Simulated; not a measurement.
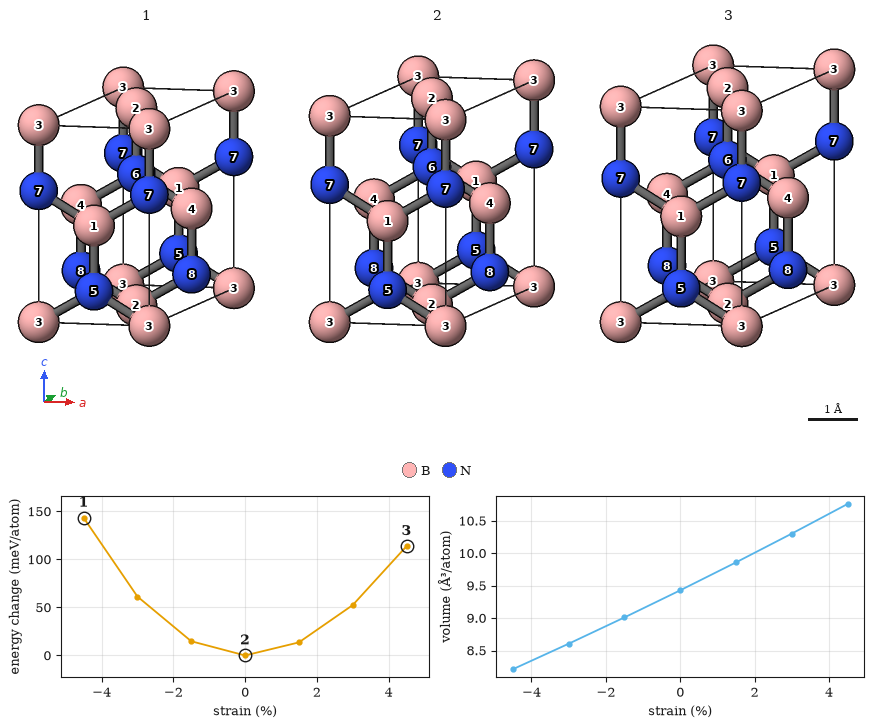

Members of a series of calculations on solid BN (set up in Fmm2), marked on the first curve. The picture is a ball-and-stick view of the cell of the calculation, seen slightly off an axis.

Computed with DFT r2SCAN, scalar-relativistic, plane waves, PAW. (plane-wave cutoff 500 eV; k-point mesh 10 × 4 × 6; occupations gaussian; smearing width 0.02 eV; no spin polarisation)

**Describe the series.**

Equal strain along all axes, cell held, atoms relaxed. 1 (strain −4.5 %): energy change 143 meV/atom, volume 8.21 Å³ per atom. 2 (strain 0.0 %): energy change 0.0 meV/atom, volume 9.43 Å³ per atom. 3 (strain 4.5 %): energy change 114 meV/atom, volume 10.76 Å³ per atom. The rest compares 1 with 3. The drawn cell changes as follows: a 2.389 → 2.614 Å (+9.4 %), b 6.651 → 7.278 Å (+9.4 %), c 4.134 → 4.524 Å (+9.4 %); the volume changes by +31.0 %. Near-neighbour distances before and after: B–N 1.379 → 1.508 Å.

Wall-clock times with 8 atoms in the input, where recorded: r2SCAN single point, 17 s on one thread of Intel Xeon Platinum 8375C (Ice Lake); r2SCAN relaxation (6 runs), 48 to 63 s each on one thread of Intel Xeon at 2.7 GHz. This isn't a like-for-like benchmark. The hosts were shared with other jobs. The program was a development build.
